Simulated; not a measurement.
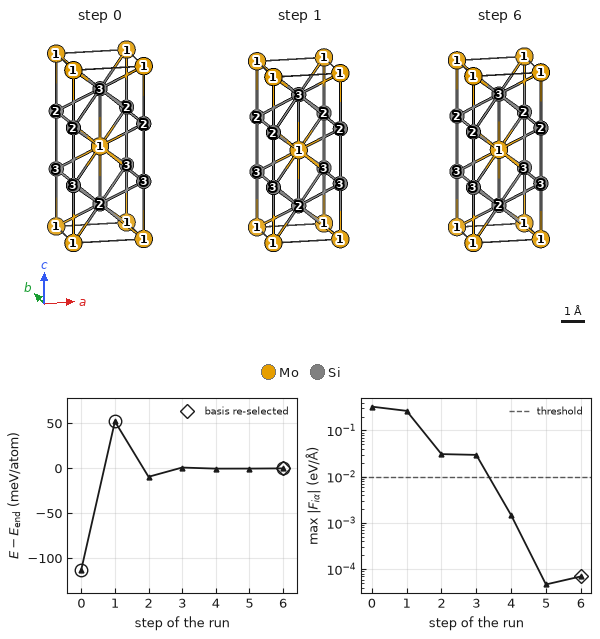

Frames of a relaxation of a crystal of Si2Mo (set up in I4/mmm), marked on the history of the run. The picture is a ball-and-stick view of the conventional cell (2 times the calculation's cell), seen slightly off an axis. Lengths and directions refer to the drawn axes.

The run lets cell and atoms move.

Method: Kohn-Sham DFT of a periodic cell, PBEsol, built-in PAW.

Input
```yaml
crystal:
  lattice:
    - [-1.6, 1.6, 3.9305]
    - [1.6, -1.6, 3.9305]
    - [1.6, 1.6, -3.9305]
  atoms:
    - { symbol: Mo, position: [0.0, 0.0, 0.0] }
    - { symbol: Si, position: [0.667, 0.667, 0.0] }
    - { symbol: Si, position: [0.333, 0.333, 0.0] }
hamiltonian:
  xc: pbesol
  pseudopotentials: { kind: paw }
kpoints:
  mp_grid: { grid: [12, 12, 12] }
scf:
  occupations: { method: fermi_dirac, width: 0.05 }
output:
  forces: true
  stress: true
  eigenvalues: true
  write_density: true
  write_potential: true
  elf: true
  volumetric_format: npy
relax:
  f_tol: 0.01
  max_steps: 40
  cell: { stress_tol: 0.05, p_target: 30.0 }
```

Launched with:
```bash
dft run input.yaml --threads 2 --pin off --max-ram 5632MiB --backend cpu --events-out ev --progress --plain --runs-dir out
```

> Describe the path.

After 5 accepted moves (6 points after the start) the energy has risen by 113 meV per atom. With the target pressure of 30 GPa, the enthalpy E + pV changes by −171 meV per atom. The largest force component goes from 0.33 to under 0.0001 eV/Å. The pressure goes from −2.74 to 29.98 GPa. At 1 point the geometry stayed and the basis and grid were re-selected for the new cell (energy shift of 0.2 meV per atom at most each time). The largest moves relative to the cell, 0.005 Å, are those of Si2 and Si3. Si3 goes along +c. Mo stays in place. The volume changes by −11.3 %, with a = b 3.200 → 3.069 Å (−4.1 %), c 7.861 → 7.584 Å (−3.5 %). Among the contacts that change: Mo1–Mo1 3.200 → 3.069 Å, Mo1–Si2 2.616 → 2.510 Å, Si2–Si3 2.626 → 2.524 Å, Si2–Si3 (another image) 2.612 → 2.513 Å. The space group stays I4/mmm (No. 139). Energy changes below include the shifts from bases selected anew. From step 0 to 1: volume −13.1 %, energy +165 meV per atom. From step 1 to 6: volume +2.1 %, energy −52.2 meV per atom.

Time and hardware: the PBEsol cell relaxation behind this (3 atoms in its input) took 19 s on 2 threads of AMD EPYC 7R13 (Zen 3), with a peak memory of 0.47 GiB. The host was shared, and the program was a development build.
